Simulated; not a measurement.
Convergence test: the plane-wave cutoff (density cutoff scaled with it) is varied and all else is held.
System: Hf (P6_3/mmc, 2 atoms in the cell).
Method: DFT, PBE, PAW with the program's default frozen-core files, scalar-relativistic; 13×13×7 k-mesh, Fermi–Dirac smearing of 0.05 eV.
ΔE is the free energy less its value at the largest setting, 800 eV.
Dashed lines or grey bands mark the tolerance: 1 meV/atom.
Values: 200 eV, 250 eV, 350 eV, 600 eV and 800 eV.

Q: How do the results converge (to 1 meV/atom)?

A: The free energy is within 1 meV/atom of the largest setting's value from 600 eV on. It is off by 5600 meV/atom at 200 eV, 940 meV/atom at 250 eV and 4.8 meV/atom at 350 eV (always above it). The smaller bases give higher energies, which fall towards the limit as the basis grows.

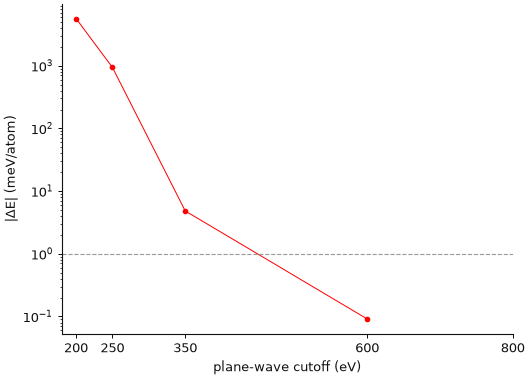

Timing: 5 timed runs behind this (inputs of 2 atoms) took 2.2 to 7.5 s of wall time each (median 2.8 s), on one thread (processor not recorded). The program was a development build.
